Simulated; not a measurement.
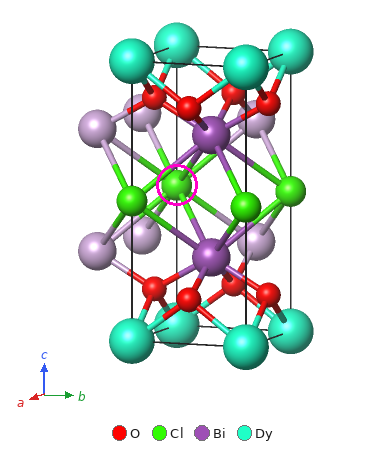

View slightly off an axis, drawn as a ball-and-stick model. One conventional unit cell is framed, with atoms on its boundary repeated. The neighbours of the ringed atom that lie outside the box are added in fainter colours.

Q: Determine the stoichiometry.

A: DyBi$_{2}$ClO$_{4}$. The cell holds 1 Dy, 2 Bi, 1 Cl, 4 O, counting shared atoms by their share.

Q: Name the atom inside the ring and give its neighbours.

A: It is the only chlorine atom in the cell, bonded to eight Bi in a cubic arrangement.

Q: Give the crystal system and centring.

A: Primitive tetragonal.

Q: What is the Hermann-Mauguin symbol of the space group?

A: P4/mmm (No. 123), with O on 4i, Cl on 1b, Bi on 2h and Dy on 1a.

Q: What extended units do the bonds make?

A: The bonds build a three-dimensional framework.

Its origin is a structure as deposited in the Crystallography Open Database. Earlier steps of the study may have refined or changed the cell and positions. It went into a calculation with the program.

The run behind this (8 atoms in its input) needed 3.6 min on 2 threads of Intel Xeon at 2.7 GHz, with a peak memory of 1.2 GiB. Command: `dft run input.yaml --threads 2 --pin off --max-ram 5120MiB --backend cpu --events-out ev --progress --plain --runs-dir out`. The host was shared, and the program was a development build.
